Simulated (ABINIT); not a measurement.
## MgTe: dielectric calculation (part 2 of 2)

The same run, continued: MgTe (Fm-3m, 2 atoms in the cell); Kohn-Sham DFT of a periodic cell, LDA, HGH LDA, no spin polarisation (ABINIT 10.8.3); cutoff 489.81 eV, 4×4×4 k-mesh, fixed occupations. The structure derives from a Materials Project entry.

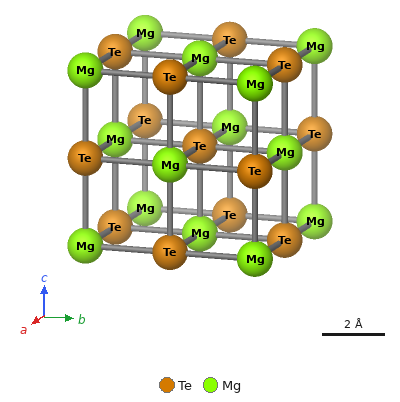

*The structure (ball-and-stick view of the cell 4 times as large as that of the calculation, set on its symmetry axes, seen slightly off an axis).*

### Log, continued
```
--------------------------------------------------------------------------------

--------------------------------------------------------------------------------

 Initialisation of the first-order wave-functions :
  ireadwf=   0

--- !BeginCycle
iteration_state: {dtset: 2, }
solver: {iscf: -3, nstep: 80, nline: 4, wfoptalg: 0, }
tolerances: {tolwfr: 1.00E-18, }
...

     iter   2DEtotal(Ha)        deltaE(Ha) residm    vres2
-ETOT  1  -8.7212699781784     -8.721E+00 1.045E-01 0.000E+00
 ETOT  2  -8.7399829005145     -1.871E-02 1.950E-03 0.000E+00
 ETOT  3  -8.7400851456705     -1.022E-04 1.292E-05 0.000E+00
 ETOT  4  -8.7400860927196     -9.470E-07 3.077E-07 0.000E+00
 ETOT  5  -8.7400861038403     -1.112E-08 2.035E-09 0.000E+00
 ETOT  6  -8.7400861039856     -1.453E-10 6.393E-11 0.000E+00
 ETOT  7  -8.7400861039876     -1.990E-12 4.291E-13 0.000E+00
 ETOT  8  -8.7400861039876     -2.665E-14 1.425E-14 0.000E+00
 ETOT  9  -8.7400861039876     -5.329E-15 9.221E-17 0.000E+00
 ETOT 10  -8.7400861039876      7.105E-15 3.257E-18 0.000E+00
 ETOT 11  -8.7400861039876     -1.776E-15 9.986E-19 0.000E+00

 At SCF step   11   max residual=  9.99E-19 < tolwfr=  1.00E-18 =>converged.
================================================================================

 ----iterations are completed or convergence reached----

 Mean square residual over all n,k,spin=   50.916E-20; max=  99.864E-20
 dfpt_looppert : ek2=    1.5514151469E+01
          f-sum rule ratio=    1.0132797274E+00 (note : ecutsm/=0)
 Expectation of eigenvalue derivatives (hartree) for nkpt= 128  k points:
  (in case of degenerate eigenvalues, averaged derivative)
 kpt#   1, nband=  4, wtk=  0.00781, kpt= -0.1250 -0.2500  0.0000 (reduced coord)
  -0.02579   -0.11059    0.13980    0.21070
 prteigrs : prtvol=0 or 1, do not print more k-points.

 2DEtotal=   -0.8740086104E+01 Ha. Also 2DEtotal=   -0.237829858799E+03 eV
    (  non-var. 2DEtotal :   -8.7400861026E+00 Ha)

--------------------------------------------------------------------------------
 Perturbation wavevector (in red.coord.)   0.000000  0.000000  0.000000
 Perturbation : derivative vs k along direction   2
 The set of symmetries contains only one element for this perturbation.
 symkpt : not enough symmetry to change the number of k points.

--------------------------------------------------------------------------------

--------------------------------------------------------------------------------

 Initialisation of the first-order wave-functions :
  ireadwf=   0

--- !BeginCycle
iteration_state: {dtset: 2, }
solver: {iscf: -3, nstep: 80, nline: 4, wfoptalg: 0, }
tolerances: {tolwfr: 1.00E-18, }
...

     iter   2DEtotal(Ha)        deltaE(Ha) residm    vres2
-ETOT  1  -8.7212699779118     -8.721E+00 1.045E-01 0.000E+00
 ETOT  2  -8.7399829002476     -1.871E-02 1.950E-03 0.000E+00
 ETOT  3  -8.7400851454036     -1.022E-04 1.292E-05 0.000E+00
 ETOT  4  -8.7400860924527     -9.470E-07 3.077E-07 0.000E+00
 ETOT  5  -8.7400861035733     -1.112E-08 2.035E-09 0.000E+00
 ETOT  6  -8.7400861037186     -1.453E-10 6.393E-11 0.000E+00
 ETOT  7  -8.7400861037206     -1.998E-12 4.291E-13 0.000E+00
 ETOT  8  -8.7400861037207     -6.395E-14 1.425E-14 0.000E+00
 ETOT  9  -8.7400861037207      1.776E-14 9.221E-17 0.000E+00
 ETOT 10  -8.7400861037207     -5.329E-15 3.257E-18 0.000E+00
 ETOT 11  -8.7400861037207      0.000E+00 9.986E-19 0.000E+00

 At SCF step   11   max residual=  9.99E-19 < tolwfr=  1.00E-18 =>converged.
================================================================================

 ----iterations are completed or convergence reached----

 Mean square residual over all n,k,spin=   50.905E-20; max=  99.864E-20
 dfpt_looppert : ek2=    1.5514151469E+01
          f-sum rule ratio=    1.0132797273E+00 (note : ecutsm/=0)
 Expectation of eigenvalue derivatives (hartree) for nkpt= 128  k points:
  (in case of degenerate eigenvalues, averaged derivative)
 kpt#   1, nband=  4, wtk=  0.00781, kpt= -0.1250 -0.2500  0.0000 (reduced coord)
  -0.11829    0.47055    0.07576    0.08044
 prteigrs : prtvol=0 or 1, do not print more k-points.

 2DEtotal=   -0.8740086104E+01 Ha. Also 2DEtotal=   -0.237829858791E+03 eV
    (  non-var. 2DEtotal :   -8.7400861023E+00 Ha)

--------------------------------------------------------------------------------
 Perturbation wavevector (in red.coord.)   0.000000  0.000000  0.000000
 Perturbation : derivative vs k along direction   3
 The set of symmetries contains only one element for this perturbation.
 symkpt : not enough symmetry to change the number of k points.

--------------------------------------------------------------------------------

--------------------------------------------------------------------------------

 Initialisation of the first-order wave-functions :
  ireadwf=   0

--- !BeginCycle
iteration_state: {dtset: 2, }
solver: {iscf: -3, nstep: 80, nline: 4, wfoptalg: 0, }
tolerances: {tolwfr: 1.00E-18, }
...

     iter   2DEtotal(Ha)        deltaE(Ha) residm    vres2
-ETOT  1  -8.7212699776452     -8.721E+00 1.045E-01 0.000E+00
 ETOT  2  -8.7399828999807     -1.871E-02 1.950E-03 0.000E+00
 ETOT  3  -8.7400851451367     -1.022E-04 1.292E-05 0.000E+00
 ETOT  4  -8.7400860921858     -9.470E-07 3.077E-07 0.000E+00
 ETOT  5  -8.7400861033064     -1.112E-08 2.035E-09 0.000E+00
 ETOT  6  -8.7400861034517     -1.453E-10 6.393E-11 0.000E+00
 ETOT  7  -8.7400861034537     -1.995E-12 4.291E-13 0.000E+00
 ETOT  8  -8.7400861034538     -2.665E-14 1.425E-14 0.000E+00
 ETOT  9  -8.7400861034538      0.000E+00 9.221E-17 0.000E+00
 ETOT 10  -8.7400861034537      3.553E-15 3.257E-18 0.000E+00
 ETOT 11  -8.7400861034538     -1.776E-15 9.986E-19 0.000E+00

 At SCF step   11   max residual=  9.99E-19 < tolwfr=  1.00E-18 =>converged.
================================================================================

 ----iterations are completed or convergence reached----

 Mean square residual over all n,k,spin=   50.917E-20; max=  99.864E-20
 dfpt_looppert : ek2=    1.5514151469E+01
          f-sum rule ratio=    1.0132797273E+00 (note : ecutsm/=0)
 Expectation of eigenvalue derivatives (hartree) for nkpt= 128  k points:
  (in case of degenerate eigenvalues, averaged derivative)
 kpt#   1, nband=  4, wtk=  0.00781, kpt= -0.1250 -0.2500  0.0000 (reduced coord)
   0.07204   -0.17998   -0.10778   -0.14557
 prteigrs : prtvol=0 or 1, do not print more k-points.

 2DEtotal=   -0.8740086103E+01 Ha. Also 2DEtotal=   -0.237829858784E+03 eV
    (  non-var. 2DEtotal :   -8.7400861020E+00 Ha)
================================================================================

 ---- first-order wavefunction calculations are completed ----

 Total localisation tensor (bohr^2) in cartesian coordinates
  WARNING : still subject to testing - especially symmetries.
      direction              matrix element
   alpha     beta       real part   imaginary part
     1        1       3.9813416722    0.0000000000
     1        2       1.9906708361    0.0000000000
     1        3       1.9906708361    0.0000000000
     2        1       1.9906708361    0.0000000000
     2        2       3.9813416722   -0.0000000000
     2        3       1.9906708361   -0.0000000000
     3        1       1.9906708361    0.0000000000
     3        2       1.9906708361   -0.0000000000
     3        3       3.9813416722   -0.0000000000

 respfn : d/dk was computed, but no 2DTE, so no DDB output.

================================================================================
== DATASET  3 ==================================================================

--- !DatasetInfo
iteration_state: {dtset: 3, }
dimensions: {natom: 2, nkpt: 128, mband: 4, nsppol: 1, nspinor: 1, nspden: 1, mpw: 1245, }
cutoff_energies: {ecut:  18.0, pawecutdg:  -1.0, }
electrons: {nelect:   8.00000000E+00, charge:   0.00000000E+00, occopt:   1.00000000E+00, tsmear:   1.00000000E-02, }
meta: {optdriver: 1, rfelfd: 3, }
...

 mkfilename : getwfk/=0, take file _WFK from output of DATASET   1.

 mkfilename : getddk/=0, take file _1WF from output of DATASET   2.

 Exchange-correlation functional for the present dataset will be:
  LDA: Perdew-Wang 92 LSD fit to Ceperley-Alder data - ixc=7
  J.P.Perdew and Y.Wang, PRB 45, 13244 (1992)

 Real(R)+Recip(G) space primitive vectors, cartesian coordinates (Bohr,Bohr^-1):
 R(1)=  0.0000000  5.5259440  5.5259440  G(1)= -0.0904823  0.0904823  0.0904823
 R(2)=  5.5259440  0.0000000  5.5259440  G(2)=  0.0904823 -0.0904823  0.0904823
 R(3)=  5.5259440  5.5259440  0.0000000  G(3)=  0.0904823  0.0904823 -0.0904823
 Unit cell volume ucvol=  3.3748108E+02 bohr^3
 Angles (23,13,12)=  6.00000000E+01  6.00000000E+01  6.00000000E+01 degrees
 setup1 : take into account q-point for computing boxcut.

 getcut: wavevector=  0.0000  0.0000  0.0000  ngfft=  30  30  30
         ecut(hartree)=     18.000   => boxcut(ratio)=   2.01224
--------------------------------------------------------------------------------

 ==>  initialize data related to q vector <==

 The list of irreducible perturbations for this q vector is:
    1)    idir= 1    ipert=   4

================================================================================

 The perturbation idir=   2  ipert=   4 is
 symmetric of a previously calculated perturbation.
 So, its SCF calculation is not needed.

 The perturbation idir=   3  ipert=   4 is
 symmetric of a previously calculated perturbation.
 So, its SCF calculation is not needed.

--------------------------------------------------------------------------------
 Perturbation wavevector (in red.coord.)   0.000000  0.000000  0.000000
 Perturbation : homogeneous electric field along direction   1
 The set of symmetries contains only one element for this perturbation.
 symkpt : not enough symmetry to change the number of k points.

--------------------------------------------------------------------------------

--------------------------------------------------------------------------------

 Initialisation of the first-order wave-functions :
  ireadwf=   0

--- !BeginCycle
iteration_state: {dtset: 3, }
solver: {iscf: 7, nstep: 80, nline: 4, wfoptalg: 0, }
tolerances: {tolvrs: 1.00E-08, }
...

     iter   2DEtotal(Ha)        deltaE(Ha) residm    vres2
-ETOT  1  -190.67373344444     -1.907E+02 7.539E+00 3.145E+04
 ETOT  2  -210.98240663596     -2.031E+01 6.137E-02 6.884E+02
 ETOT  3  -211.48974712525     -5.073E-01 3.303E-03 4.133E+00
 ETOT  4  -211.49203803790     -2.291E-03 5.512E-05 5.186E-02
 ETOT  5  -211.49206109770     -2.306E-05 1.930E-07 3.041E-04
 ETOT  6  -211.49206130939     -2.117E-07 5.275E-09 6.237E-07
 ETOT  7  -211.49206130998     -5.871E-10 3.372E-11 6.675E-09

 At SCF step    7       vres2   =  6.68E-09 < tolvrs=  1.00E-08 =>converged.
-open ddk wf file :runo_DS2_1WF7
-open ddk wf file :runo_DS2_1WF8
-open ddk wf file :runo_DS2_1WF9
================================================================================

 ----iterations are completed or convergence reached----

 Mean square residual over all n,k,spin=   61.295E-14; max=  33.715E-12

 2DEtotal=   -0.2114920613E+03 Ha. Also 2DEtotal=   -0.575499216826E+04 eV
    (  non-var. 2DEtotal :   -2.1149205127E+02 Ha)
================================================================================

 ---- first-order wavefunction calculations are completed ----

 ==> Compute Derivative Database <==
 The violation of the charge neutrality conditions
 by the effective charges is as follows :
    atom        electric field
 displacement     direction
       1               1       -0.061251        0.000000
       1               2        0.000000        0.000000
       1               3        0.000000        0.000000
       2               1       -0.000000        0.000000
       2               2       -0.061251        0.000000
       2               3       -0.000000        0.000000
       3               1        0.000000        0.000000
       3               2       -0.000000        0.000000
       3               3       -0.061251        0.000000

 Effective charge tensors after
 imposition of the charge neutrality (if requested by user),
 and eventual restriction to some part :
   atom    displacement
         1         1   -2.710089E+00    1.783534E-15    2.428836E-15
         1         2   -4.369125E-16   -2.710089E+00   -2.424062E-15
         1         3    4.369125E-16   -1.783534E-15   -2.710089E+00
         2         1    2.710089E+00   -1.783534E-15   -2.428836E-15
         2         2    4.369125E-16    2.710089E+00    2.424062E-15
         2         3   -4.369125E-16    1.783534E-15    2.710089E+00
 Now, the imaginary part of the dynamical matrix is zeroed

  Dielectric tensor, in cartesian coordinates,
     j1       j2             matrix element
  dir pert dir pert     real part    imaginary part

   1    4   1    4         9.1216905845        -0.0000000000

   2    4   2    4         9.1216905845        -0.0000000000

   3    4   3    4         9.1216905845        -0.0000000000

  Effective charges, in cartesian coordinates,
  (from electric field response)
   if specified in the inputs, charge neutrality has been imposed
     j1       j2             matrix element
  dir pert dir pert     real part    imaginary part

   1    1   1    4        -2.7100885109         0.0000000000
   1    2   1    4         2.7100885109         0.0000000000

   2    1   2    4        -2.7100885109         0.0000000000
   2    2   2    4         2.7100885109         0.0000000000

   3    1   3    4        -2.7100885109         0.0000000000
   3    2   3    4         2.7100885109         0.0000000000

== END DATASET(S) ==============================================================
================================================================================

 -outvars: echo values of variables after computation  --------
            acell      7.8148649188E+00  7.8148649188E+00  7.8148649188E+00 Bohr
           etotal1    -9.2046409571E+00
           etotal2    -8.7400861035E+00
           etotal3    -2.1149206131E+02
            fcart1    -0.0000000000E+00 -0.0000000000E+00 -0.0000000000E+00
                      -0.0000000000E+00 -0.0000000000E+00 -0.0000000000E+00
            fcart3     0.0000000000E+00  0.0000000000E+00  0.0000000000E+00
                       0.0000000000E+00  0.0000000000E+00  0.0000000000E+00
            rprim      0.0000000000E+00  7.0710678120E-01  7.0710678120E-01
                       7.0710678120E-01  0.0000000000E+00  7.0710678120E-01
                       7.0710678120E-01  7.0710678120E-01  0.0000000000E+00
           strten1     1.6677370718E-06  1.6677370718E-06  1.6677370718E-06
                       0.0000000000E+00  0.0000000000E+00  0.0000000000E+00
           strten3     0.0000000000E+00  0.0000000000E+00  0.0000000000E+00
                       0.0000000000E+00  0.0000000000E+00  0.0000000000E+00
           xangst      2.9242036200E+00  2.9242036200E+00  2.9242036200E+00
                       0.0000000000E+00  0.0000000000E+00  0.0000000000E+00
             xred      5.0000000000E-01  5.0000000000E-01  5.0000000000E-01
                       0.0000000000E+00  0.0000000000E+00  0.0000000000E+00
 Calculation completed.
```

### File anaddb.abo
```
.Version 10.8.3 of ANADDB
================================================================================

 -outvars_anaddb: echo values of input variables ----------------------

 Flags :
     dieflag         2
 Miscellaneous information :
         asr         1

================================================================================

 read the DDB information and perform some checks

  ==== Info on the Cryst% object ====
 Real(R)+Recip(G) space primitive vectors, cartesian coordinates (Bohr,Bohr^-1):
 R(1)=  0.0000000  5.5259440  5.5259440  G(1)= -0.0904823  0.0904823  0.0904823
 R(2)=  5.5259440  0.0000000  5.5259440  G(2)=  0.0904823 -0.0904823  0.0904823
 R(3)=  5.5259440  5.5259440  0.0000000  G(3)=  0.0904823  0.0904823 -0.0904823
 Unit cell volume ucvol=  3.3748108E+02 bohr^3
 Angles (23,13,12)=  6.00000000E+01  6.00000000E+01  6.00000000E+01 degrees
 Time-reversal symmetry is present
 Reduced atomic positions [iatom, xred, symbol]:
    1)    0.5000000  0.5000000  0.5000000  Te
    2)    0.0000000  0.0000000  0.0000000  Mg

 DDB file with 3 blocks has been read.

================================================================================

 Dielectric Tensor and Effective Charges

 anaddb : Zero the imaginary part of the Dynamical Matrix at Gamma,
   and impose the ASR on the effective charges

 The violation of the charge neutrality conditions
 by the effective charges is as follows :
    atom        electric field
 displacement     direction
       1               1       -0.061251        0.000000
       1               2       -0.000000        0.000000
       1               3       -0.000000        0.000000
       2               1       -0.000000        0.000000
       2               2       -0.061251        0.000000
       2               3        0.000000        0.000000
       3               1        0.000000        0.000000
       3               2        0.000000        0.000000
       3               3       -0.061251        0.000000

 Effective charge tensors after
 imposition of the charge neutrality (if requested by user),
 and eventual restriction to some part :
   atom    displacement
         1         1   -2.710089E+00   -1.638300E-16   -1.641770E-16
         1         2   -1.638300E-16   -2.710089E+00    1.634830E-16
         1         3    1.638300E-16    1.638300E-16   -2.710089E+00
         2         1    2.710089E+00    1.638300E-16    1.641770E-16
         2         2    1.638300E-16    2.710089E+00   -1.634830E-16
         2         3   -1.638300E-16   -1.638300E-16    2.710089E+00
 Now, the imaginary part of the dynamical matrix is zeroed

================================================================================

 anaddb : the run completed successfully.
```

This output came from the following input.

### The input
```
# Datasets
ndtset 3

# Pseudopotentials
pp_dirpath "./"
pseudos "Te.hgh, Mg.hgh"

# Structure
acell 4.1354484185 4.1354484185 4.1354484185 Angstrom
rprim
     0.0000000000     0.7071067812     0.7071067812
     0.7071067812     0.0000000000     0.7071067812
     0.7071067812     0.7071067812     0.0000000000
ntypat 2
znucl 52 12
natom 2
typat 1 2
chkprim 0
chksymtnons 0
tolsym 1.0e-6
xred
            1/2            1/2            1/2
            0.0            0.0            0.0

# Plane-wave basis
ecut 489.804952 eV
ecutsm 0.5

# k points
ngkpt 4 4 4
nshiftk 4
shiftk
     0.5000000000     0.5000000000     0.5000000000
     0.5000000000     0.0000000000     0.0000000000
     0.0000000000     0.5000000000     0.0000000000
     0.0000000000     0.0000000000     0.5000000000

# Exchange and correlation
ixc 7

# Bands and occupations
nband 4
occopt 1

# SCF cycle
nstep 80
diemac 6.0

# Output
prteig 0
prtebands 0
prtwf 0
prtden 0
prtpot 0

# Dataset 1: ground state
kptopt1 1
tolvrs1 1.0e-15
prtwf1 1

# Dataset 2: derivatives of the wave functions by k
iscf2 -3
rfelfd2 2
rfdir2 1 1 1
getwfk2 1
kptopt2 2
nqpt2 1
qpt2 0.0 0.0 0.0
tolwfr2 1.0e-18
prtwf2 1

# Dataset 3: response at q = 0 to electric field
rfelfd3 3
rfdir3 1 1 1
getwfk3 1
getddk3 2
kptopt3 2
nqpt3 1
qpt3 0.0 0.0 0.0
tolvrs3 1.0e-8
```

### File mrgddb.in
```
merged_DDB
MgTe
2
runo_DS1_DDB
runo_DS3_DDB
```

### File anaddb.abi
```
ddb_filepath "merged_DDB"
output_file "anaddb.abo"
outdata_prefix "ana"
asr 1
chneut 1
dipdip 1
dieflag 2
enunit 0
```

Command:
```bash
abinit run.abi > log 2>&1
mrgddb < mrgddb.in > mrgddb.log 2>&1
anaddb anaddb.abi > anaddb.log 2>&1
```

### Results in brief

```csv
quantity,value
outcome,converged
space group (tolerance 0.01 Å),Fm-3m (225)
electrons treated,8
free energy,−250.4710 eV
Fermi energy of the self-consistent step,2.507 eV
pressure,−0.05 GPa
largest force (length of the vector),under 0.001 eV/Å
"ε∞ (xx, yy, zz)","9.12, 9.12, 9.12"
Born charges (mean of the diagonal),Te1 (−2.71 e); Mg2 (2.71 e)
hardware,"1 thread of Arm Neoverse V1, 24 GiB of memory available, shared host"
wall time,54 s
peak memory,0.09 GiB
```
